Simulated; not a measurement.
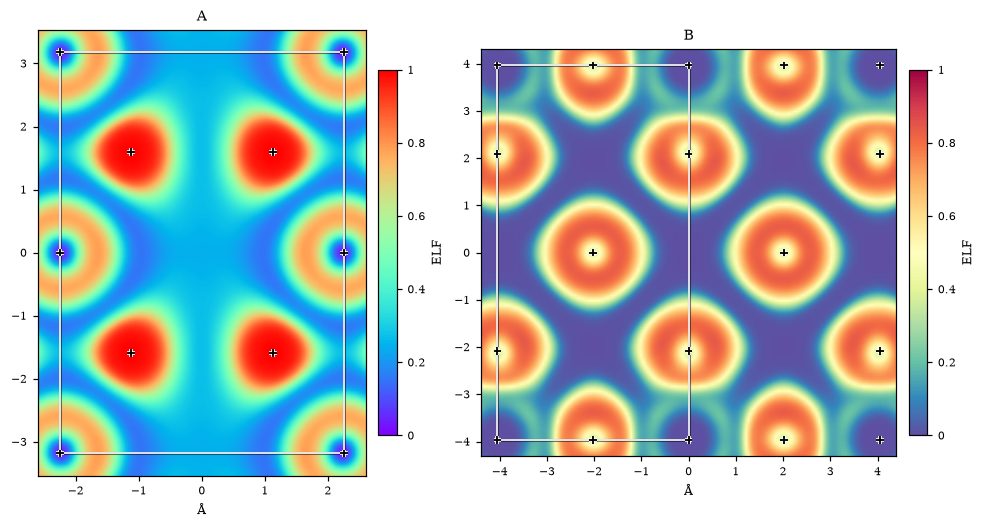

The electron localisation function of 2 systems, each on a plane through atoms (crosses mark nuclei in the plane).

Method: DFT PBE+D3(BJ), scalar-relativistic, plane waves, PAW.

System 1: NbH2, the (110) plane of the conventional cell. Space group Fm-3m; computed without spin polarisation.

```
CELL_PARAMETERS angstrom
4.50538 0.00000 0.00000
0.00000 4.50538 0.00000
0.00000 0.00000 4.50538
ATOMIC_POSITIONS crystal
Nb 0.00000 0.00000 0.00000
Nb 0.50000 0.50000 0.00000
Nb 0.50000 0.00000 0.50000
Nb 0.00000 0.50000 0.50000
H 0.25000 0.25000 0.25000
H 0.75000 0.75000 0.25000
H 0.75000 0.25000 0.75000
H 0.25000 0.75000 0.75000
H 0.75000 0.25000 0.25000
H 0.25000 0.75000 0.25000
H 0.25000 0.25000 0.75000
H 0.75000 0.75000 0.75000
```

System 2: SnF4, the (010) plane of the conventional cell. Space group I4/mmm; not relaxed (largest force 0.7 eV/Å); computed pressure about 7 GPa in this cell.

Which map belongs to which system?

Panel A is system 1, NbH2: the plane holds Nb and H. Nb–H (1.95 Å): the ELF climbs to about 1 towards the hydrogen. Panel B is system 2, SnF4: the plane holds Sn and F. Sn–F (1.88 Å): the ELF peaks at about 0.75 in the valence shell of F, 0.6 Å from its nucleus, and is about 0.25 at the midpoint (no localised pair shows between them).

Wall times: PBE+D3(BJ) single point (5 atoms), 7.6 s; PBE+D3(BJ) cell relaxation (3 atoms), 14 s. They ran on one thread (processor not recorded). Launch command: `dft run input.yaml --threads 1 --pin off --max-ram 2560MiB --backend cpu --events-out ev --progress --plain --runs-dir out`. Each time covers all that its run computed. The program was a development build.
